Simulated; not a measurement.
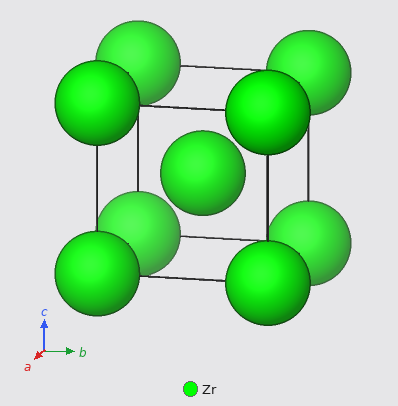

Shown here is a spheres-only view of the crystal, taken slightly off an axis. The conventional unit cell is drawn as a box.

Zr, body-centred cubic (W type), space group Im-3m (No. 229), a = 3.575 Å, b = 3.575 Å, c = 3.575 Å, α = 90.00°, β = 90.00°, γ = 90.00°. It derives from a structure as deposited in the Crystallography Open Database. Earlier steps of the study may have refined or changed the cell and positions. A calculation with the program used it as input.

This one geometry was computed with an electronic-structure code (DFT, plane waves, PAW) at four levels of theory: PBEsol, PBE with spin-orbit coupling, r2SCAN and PBE.

> Which level gives the highest pressure at this volume, and what does that say about its equilibrium volume?

Highest: r2SCAN (0.5 GPa), which points to the largest equilibrium volume. Lowest, with the smallest volume: PBEsol (-3.9 GPa). Levels within 0.5 GPa of each other can't be told apart.

> How does the band gap change with the level of theory?

All levels give a metal.

> Collect the results in a table.

| level | cutoff (eV) | k-mesh of the run's cell | gap (eV) | pressure (GPa) |
| --- | --- | --- | --- | --- |
| PBEsol | 420 | 16×16×16 | metal | -3.9 |
| PBE with spin-orbit coupling | 420 | 16×16×16 | metal | 0.0 |
| r2SCAN | 500 | 16×16×16 | metal | 0.5 |
| PBE | 420 | 16×16×16 | metal | 0.0 |

Gaps are taken on the k-mesh, the band path or extra points of each run.

Wall-clock times: PBE single point, 12 s; PBEsol single point, 12 s; r2SCAN single point, 17 s; PBE single point with spin-orbit coupling, 23 s. They ran on one thread of Arm Neoverse V1. Launch command: `dft run input.yaml --threads 1 --pin off --max-ram 2560MiB --backend cpu --events-out ev --progress --plain --runs-dir out`. Each time covers all that its run computed. The hosts were shared with other jobs. The program was a development build.
